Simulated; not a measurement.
Given this structure:

```
Ni
1.0
     2.28757    0.00000    0.00000
    -1.14379    1.98109    0.00000
     0.00000    0.00000    6.14377
Ni
3
Cartesian
  0.0000 0.0000 0.0000
  1.1438 0.6604 2.0479
  0.0000 1.3207 4.0958
```

Question: Summarise the structure in words.

Answer: The element is nickel. It is rhombohedral (trigonal R), space group R-3m (No. 166). The cell holds three atoms. Each Ni atom is coordinated by twelve Ni in a distorted cuboctahedral arrangement at 2.29 to 2.44 Å. The bonds build a three-dimensional framework.

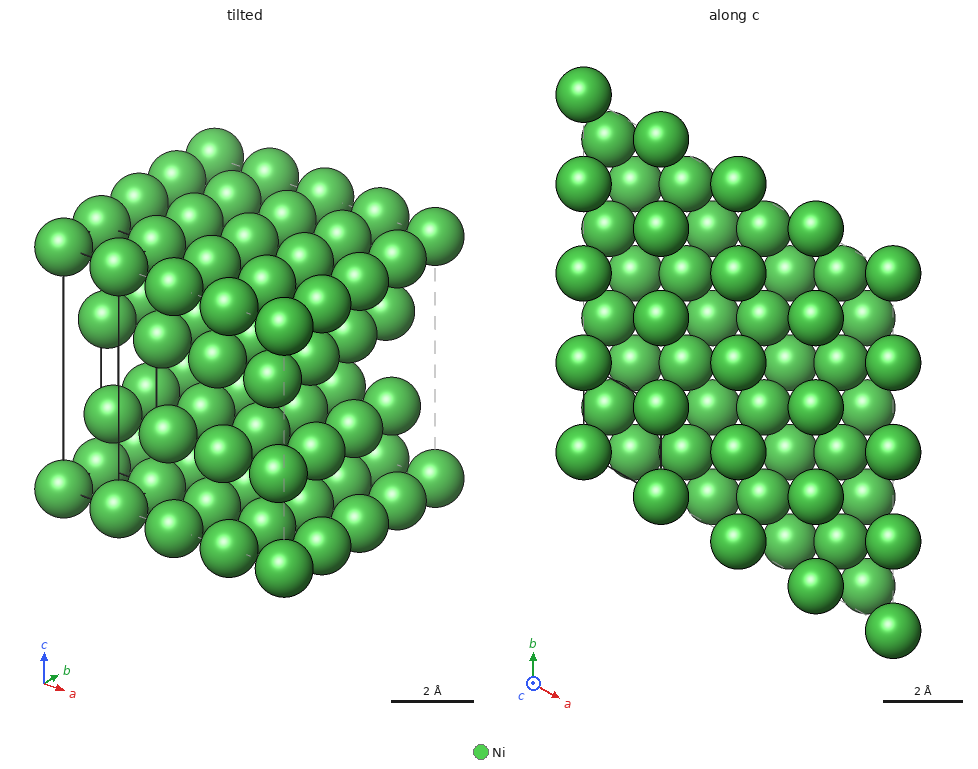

Spheres-only drawing of the structure, looking slightly off an axis and along the c axis. Shown are 4×4×1 repeats of the conventional unit cell, one of them outlined in solid lines. Colours: nickel green.

The structure comes from a structure based on an entry of the Materials Project. The cell was then strained or its atoms displaced on purpose. It was run through an electronic-structure code as a DFT input.

At this level of theory the cell isn't at rest (compressed, at 27 GPa), so its distances can differ from those at equilibrium, the more so the softer the solid.

Time and hardware: a run of the LDA single point behind this (3 atoms in its input) took 9.3 s on 4 threads of Intel Xeon 6975P-C (Granite Rapids), with a peak memory of 0.85 GiB. The command was `dft run input.yaml --threads 4 --pin off --max-ram 8192MiB --backend cpu --events-out ev --progress --plain --runs-dir out`. The host was shared, and the program was a development build.
